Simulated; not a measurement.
## Energy of Ir along an even scaling of the cell

System: Ir (Fm-3m, 1 atom in the cell).
Method: Kohn-Sham DFT of a periodic cell, HSE06, built-in PAW, no spin polarisation.

The 7 runs differ only in the geometry, by an even scaling of the cell at fixed fractional positions. The structure derives from an entry of the Crystallography Open Database.

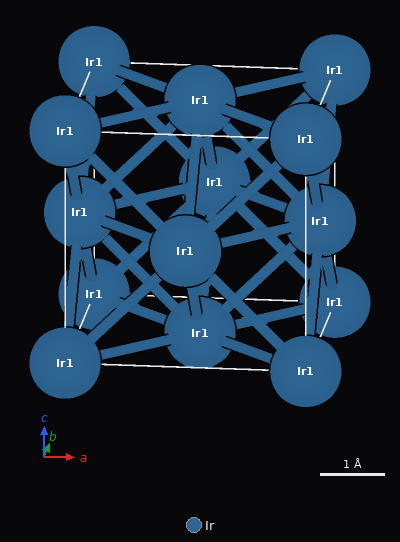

Figure 1. The structure of run 4 (ball-and-stick view of the cell 4 times as large as that of the calculation, set on its symmetry axes, seen at an oblique angle; atoms are numbered from 1 in the order of the input).

### Input of run 4
```yaml
crystal:
  lattice:
    - [0.0, 1.9156, 1.9156]
    - [1.9156, 0.0, 1.9156]
    - [1.9156, 1.9156, 0.0]
  atoms:
    - { symbol: Ir, position: [0.0, 0.0, 0.0] }
hamiltonian:
  xc: hse06
  pseudopotentials: { kind: paw }
kpoints:
  mp_grid: { grid: [8, 8, 8] }
scf:
  occupations: { method: fermi_dirac, width: 0.05 }
output:
  forces: true
  stress: true
  eigenvalues: true
```

Lattice vectors (Å) and fractional positions of run 4:
```
   0.000000    1.915600    1.915600
   1.915600    0.000000    1.915600
   1.915600    1.915600    0.000000
Ir  0.000000  0.000000  0.000000
```

Run 5 differs from it as follows:
```diff
-    - [0.0, 1.9156, 1.9156]
-    - [1.9156, 0.0, 1.9156]
-    - [1.9156, 1.9156, 0.0]
+    - [0.0, 1.9282864624, 1.9282864624]
+    - [1.9282864624, 0.0, 1.9282864624]
+    - [1.9282864624, 1.9282864624, 0.0]
```

### Results, with one run withheld

| run | volume per atom (Å³) | free energy per atom, from the lowest run given (meV) | pressure (GPa) |
| --- | --- | --- | --- |
| 1 | 13.215 | 66.27 | 27.58 |
| 2 | 13.496 | 27.35 | 17.00 |
| 3 | 13.778 | 5.92 | 7.62 |
| 4 | 14.059 | 0.00 | −0.70 |
| 5 | 14.340 | ? | ? |
| 6 | 14.621 | 27.77 | −14.55 |
| 7 | 14.902 | 58.47 | −20.29 |

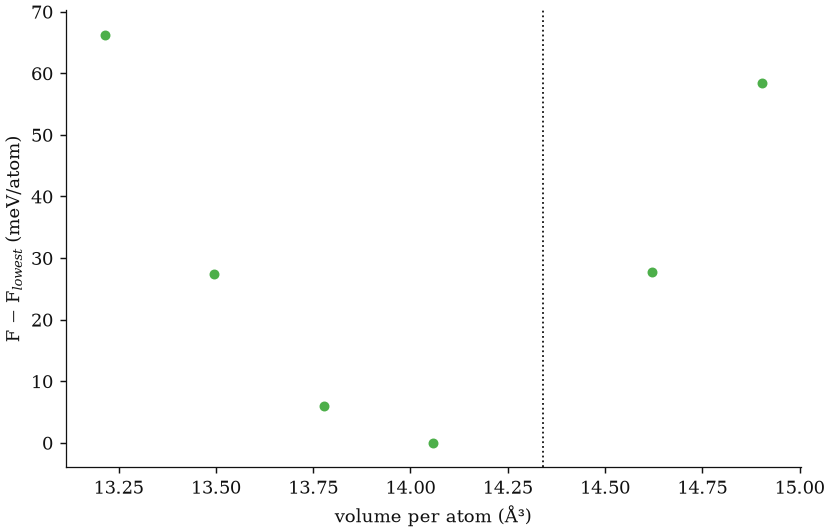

Figure 2. Free energy per atom of the runs given; the dotted line marks run 5.

What should run 5 give?

A cubic polynomial in V^(−2/3) (the Birch–Murnaghan form), fitted to the 6 runs given, misses them by at most 0.02 meV per atom. With x = V^(−2/3) − 0.17223 Å⁻², it reads F = 0.11653 + 929 x + 1.3186e+06 x² + 4.0465e+06 x³ (meV per atom). At run 5 it gives 7.82 meV per atom, and the run itself gives 7.81. The slope of the fit gives a pressure −dF/dV of −8.06 GPa there, and the run prints −8.06 GPa. The fit has its minimum at 14.034 Å³ per atom, where V d²F/dV² gives 394 GPa: the bulk modulus at this level, since symmetry fixes the shape and the positions.

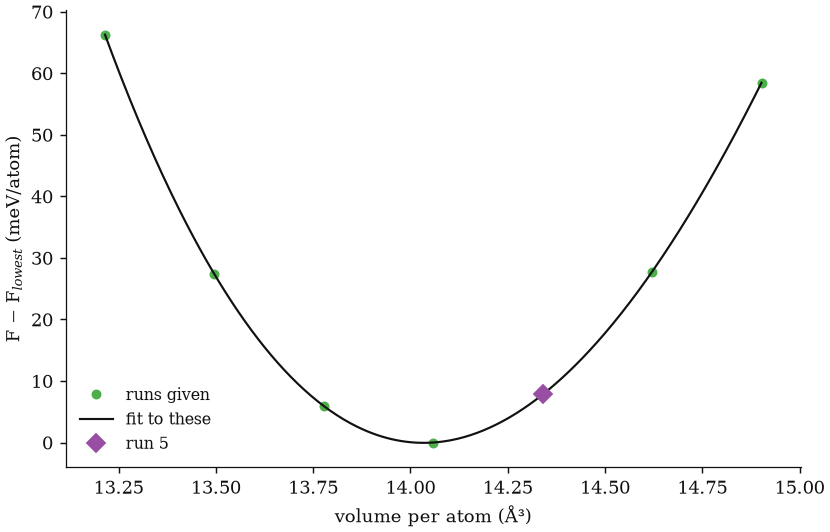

Figure 3. The fit and the withheld run.

### Output, shortened to warnings, some set-up lines, iterations and results (run 5)
```
Warning: output.stress: scf.convergence.dr2_threshold = 1e-7 eV (the SCF's general default) is looser than the 1e-10 eV advised for a printed stress (1e-10 eV for each atom of the cell: 1). What an SCF threshold leaves in a stress goes as its square root, and in the free energy as the threshold itself, and one threshold admits the most on a small cell: of the crystals measured, under no hybrid …
Warning: output.stress: scf.exx.energy_threshold = 1e-6 eV is looser than the 1e-8 eV advised for a stress under a hybrid functional (1e-8 eV for each atom of the cell: 1). Every SCF of the exchange loop can meet its threshold on dr2 while the loop round them stops early: no threshold on dr2 bounds what that leaves in the stress. Set scf.exx.energy_threshold to 1e-8 eV or tighter. The threshold …
Basis set: ecut = 420 eV, 283 PW (Γ), exchange–correlation on 40×40×40 points (8 copies of the dense FFT grid, shifted against one another)
Symmetry: 48 space group operations
k-points: 29 of 512
Initial density: superposition of atomic densities (neutral atoms: chi_scale 0, normalization atom), corrected by the library's trained network
[...]
SCF iter   1: F=—  HF=-11935.238502 eV  |F-HF|=—  |Δ(HF+E_count)|=         —  Δρ=8.86e-3  dr2=4.38e-3  ethr=1.77e-3  ⟨swp⟩=6.4  Hψ=1537  notcnv=0
SCF iter   2: F=—  HF=-11935.237949 eV  |F-HF|=—  |Δ(HF+E_count)|=   5.54e-4  Δρ=3.50e-3  dr2=3.14e-4  ethr=1.86e-6  ⟨swp⟩=2.0  Hψ=1584  notcnv=0
SCF iter   3: F=—  HF=-11935.238124 eV  |F-HF|=—  |Δ(HF+E_count)|=   1.76e-4  Δρ=1.57e-3  dr2=5.66e-5  ethr=1.85e-6  ⟨swp⟩=2.0  Hψ=636  notcnv=0
SCF iter   4: F=—  HF=-11935.238186 eV  |F-HF|=—  |Δ(HF+E_count)|=   6.14e-5  Δρ=7.01e-5  dr2=1.27e-7  ethr=3.33e-7  ⟨swp⟩=2.7  Hψ=662  notcnv=0
SCF iter   5: F=—  HF=-11935.238186 eV  |F-HF|=—  |Δ(HF+E_count)|=   3.23e-7  Δρ=7.14e-6  dr2=1.90e-9  ethr=7.50e-10  ⟨swp⟩=3.0  Hψ=827  notcnv=0
[... 7 lines ...]
SCF 2 stopped early in 5 iterations: F = -11936.861737 eV  dr2 = 6.62e-6
SCF iter   1: F=—  HF=-11936.861703 eV  |F-HF|=—  |Δ(HF+E_count)|=         —  Δρ=9.83e-5  dr2=4.50e-7  ethr=1.02e-6  ⟨swp⟩=3.4  Hψ=920  notcnv=0
SCF iter   2: F=—  HF=-11936.861703 eV  |F-HF|=—  |Δ(HF+E_count)|=   1.33e-7  Δρ=5.22e-5  dr2=5.40e-8  ethr=2.45e-9  ⟨swp⟩=3.1  Hψ=866  notcnv=0
SCF iter   3: F=-11936.861703 eV  HF=-11936.861703 eV  |F-HF|=3.23e-9  |Δ(HF+E_count)|=   3.14e-9  Δρ=1.91e-5  dr2=8.01e-9  ethr=2.99e-10  ⟨swp⟩=3.1  Hψ=720  notcnv=0  defer=1
SCF 3 converged in 3 iterations: F = -11936.861703 eV  dr2 = 8.01e-9
  Residual-converged pass: ⟨swp⟩=3.0  Hψ=710  notcnv=0  max |occ|·‖R‖ = 2.4e-6 eV (tolerance 2.4e-6 eV)  dr2=7.99e-9  dr2_onsite=2.64e-10  max |Δocc| = 5.5e-12
hybrid outer 2: dexx = +4.620e-7 eV, tail = 3.61e-8 eV, Δε = 3.27e-3 eV (about 1.34e-4 eV left of the loop's levels)
hybrid SCF converged: 2 outer / 8 inner (+6 warm-up), last move |dexx| = 4.62e-7 eV, tail = 3.61e-8 eV
Stability not checked: this state was not tested for a lower state beside it, because the functional holds exact exchange (a hybrid, or Hartree-Fock), whose exchange loop this test does not read (fock_operator; see scf.lower_state_search)
Free energy (F): -11936.861703 eV
Frozen-core exchange: fock
Harris-Foulkes:  -11936.861703 eV  (|F-HF|=3.23e-9)
Internal energy: -11936.852702 eV  (E = F + TS)
E sigma→0 (E₀):  -11936.857203 eV
Entropy (-TS):   -0.009001 eV (-9.001 meV/atom)
Fermi energy:    25.137694 eV
--- Per-component energies (eV) ---
  E_band       = -127.175186
  E_kinetic    = 622.226285
  E_local      = -1076.439062  (includes V_loc(G=0)·N_el)
  E_nonlocal   = 73.666742
  E_hartree    = 411.769060
  E_xc         = -213.211285
  E_vxc        = -237.213333  (∫ρ·V_xc dr)
  E_exx        = -56.934213  (= α·E_x^exact, valence–valence)
  E_paw        = -9222.044756  (= ΣΔE_a)
  E_vpaw       = -219.087251  (= ΣTr[D̂ρ^β])
  E_aug_tail   = 0.000054  (compensation charges beyond the density's cutoff)
  E_ewald      = -2473.684879
  E_core_change = -2.200646  (= ΣΔE_core)
  E_smearing   = -0.009001  (= −TS)
  E_closure    = -0.000000  (closes the sum)
  Σ components = -11936.861703   (vs F -11936.861703, Δ=1.82e-12)
--- Forces (eV/Å), atoms counted from 1 ---
  atom   1  Ir    -0.00000000    -0.00000000    -0.00000000
  max |Σ_I F_I| component: 9.99e-30 eV/Å
--- Stress (GPa, compression-positive) ---
       -8.059992      -0.000000       0.000000
        0.000000      -8.059992       0.000000
        0.000000       0.000000      -8.059992
  P = ⅓ Tr σ = -8.0600 GPa (-80.600 kbar)
```

Warnings of the run: the exchange loop's threshold is looser than advised for the stress; the SCF threshold is looser than advised for the printed stress. Spin–orbit coupling is left out, which matters for Ir.

Run times: 7 timed runs behind this (HSE06 single point) took 13 to 24 s of wall time each (median 19 s), on one NVIDIA H100 GPU, with 2 threads of AMD EPYC 7R13 (Zen 3). The hosts were shared, so the times are rough. The program was a development build.
